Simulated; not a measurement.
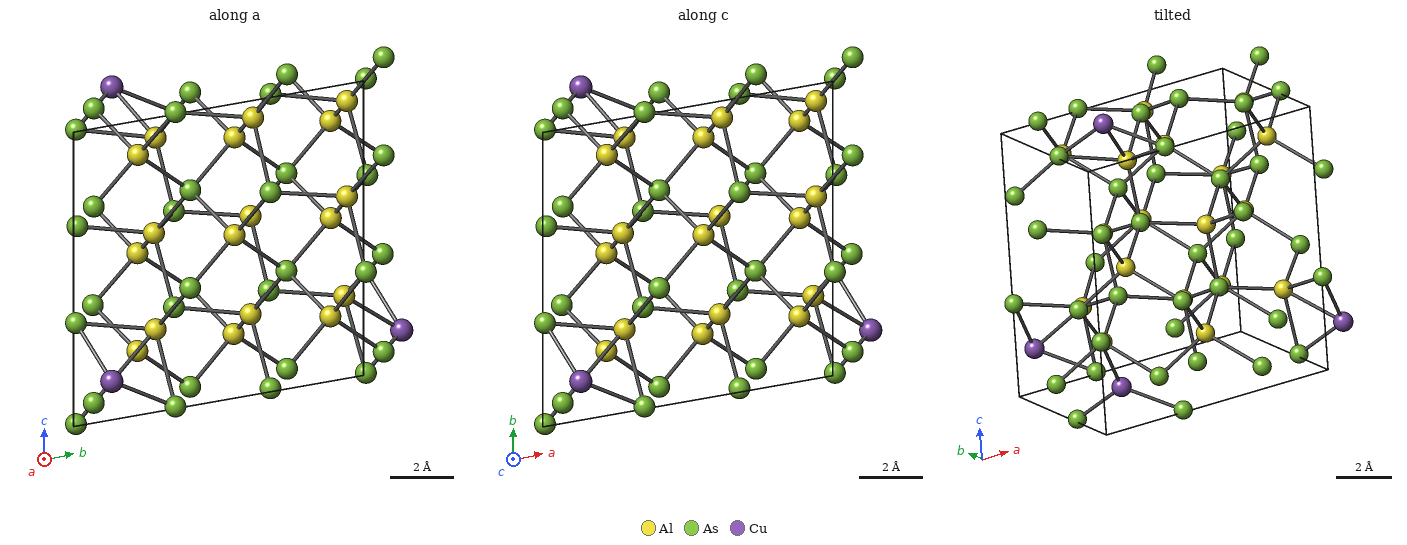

The crystal in a ball-and-stick representation, seen along the a axis, along the c axis and slightly off an axis. The simulation cell is outlined; an atom on or near a face, edge or corner is repeated at each equivalent position. Some atoms of the next cells are drawn as well. Cell: a = 9.649 Å, b = 9.649 Å, c = 9.649 Å, α = 77.85°, β = 77.85°, γ = 77.85°.

The compound is Al18CuAs18. Space group: R3m (No. 160). Lattice: rhombohedral (trigonal R). Content of the cell: 18 Al, 1 Cu, 18 As (Z = 1). Each Cu is bonded to three Al and three As (about 2.5 Å to Al, 2.4 Å to As). Counting atoms within bonding range gives coordination numbers of Al 4 to 5 (mean 4.2) and As 4 to 5 (mean 4.2). The bonds build a three-dimensional framework.

The cell started as a structure listed in the Materials Project, repeated into a supercell with a point defect put in. The atoms were relaxed in a fixed cell with DFT PBE, scalar-relativistic, plane waves, PAW.

Time and hardware: the PBE relaxation behind this (37 atoms in its input) took 6.2 min on 4 threads of Intel Xeon Platinum 8488C (Sapphire Rapids), with a peak memory of 3.8 GiB. The host was shared, so the time is rough. The program was a development build.
